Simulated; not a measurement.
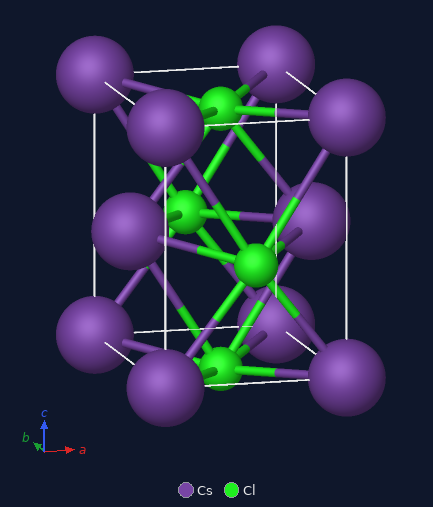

Drawn in the ball-and-stick manner and seen slightly off an axis. The conventional unit cell is drawn as a box.

CsCl, space group Amm2 (No. 38), a = 4.12 Å, b = 5.83 Å, c = 5.83 Å, α = 90.00°, β = 90.00°, γ = 90.00°.

Computational set-up: DFT r2SCAN, scalar-relativistic, plane waves, PAW, plane waves to 500 eV, k-points about 0.25 Å⁻¹ apart, Gaussian smearing of 0.05 eV, no spin polarisation.

**Classify it as metallic or gapped, with the value.**

An insulator at this level, with a gap of 5.95 eV on the k-mesh (the true edges may lie between mesh points, so the gap can be somewhat smaller).

**What pressure does the calculation give for this cell?**

The computed pressure is 0.7 GPa (compressed: it would expand).

Origin of the cell: a structure as deposited in the Crystallography Open Database. The cell was then strained or its atoms displaced on purpose. An electronic-structure calculation with the program was run on it.

Run time: the r2SCAN single point behind this (2 atoms in its input) took 6.5 s (wall time) on one thread (processor not recorded). The program was a development build.
